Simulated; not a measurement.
Read the following structure.

```
Al
1.0
     2.21166    0.00000    0.00000
    -1.10583    1.91535    0.00000
     0.00000    0.00000    4.65390
Al
1
Direct
  0.00000 0.00000 0.00000
```

Q: Characterise the structure given above.

A: The element is aluminium. The symmetry is that of P6/mmm (No. 191), on a primitive hexagonal lattice. Its structure type: simple hexagonal. The cell holds one atom. Al is coordinated by six Al at 2.21 Å. The contacts within bonding distance build Al layers parallel to (001).

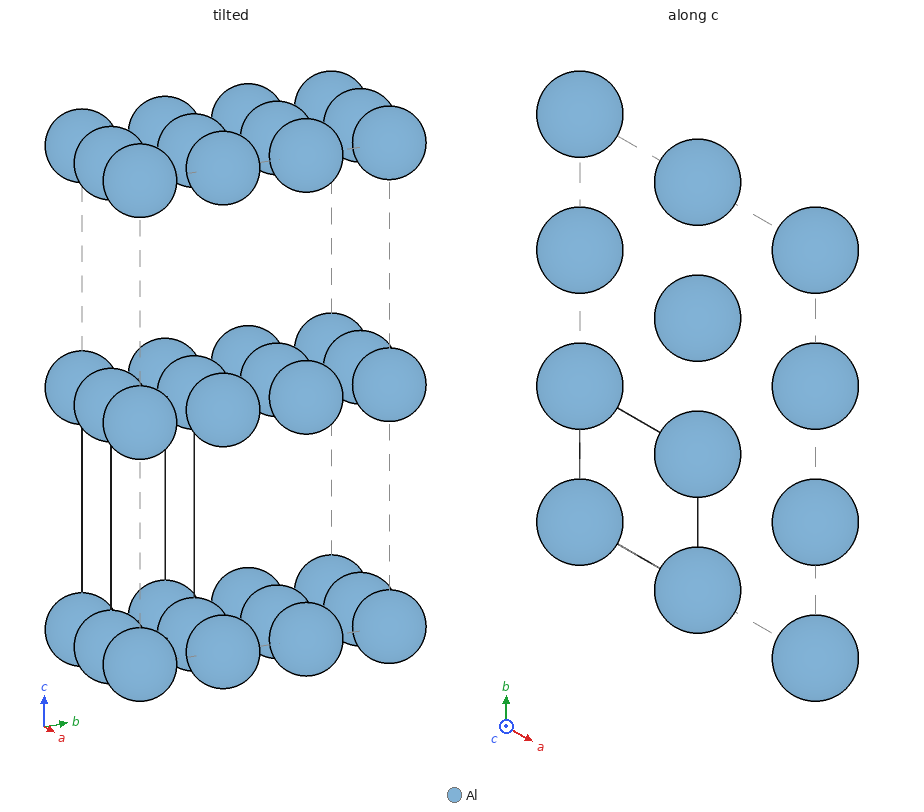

Structure drawing (spheres-only), viewed slightly off an axis and along the c axis. The picture spans 2×3×2 cells, one conventional unit cell being drawn with solid lines. Colours: aluminium light blue.

The structure was taken from a structure listed in the Materials Project, with elements exchanged, so it need not be a known form of the compound. The cell was then strained or its atoms displaced on purpose. It was the input of a calculation with the program.

At this level of theory the cell isn't at rest (compressed, at 57 GPa), so its distances can differ from those at equilibrium, the more so the softer the solid.

The PBE single point behind this took 8.7 s of wall time on one thread (processor not recorded). Command: `dft run input.yaml --threads 1 --pin off --max-ram 1331MiB --backend cpu --events-out ev --progress --plain --runs-dir out`. The program was a development build.
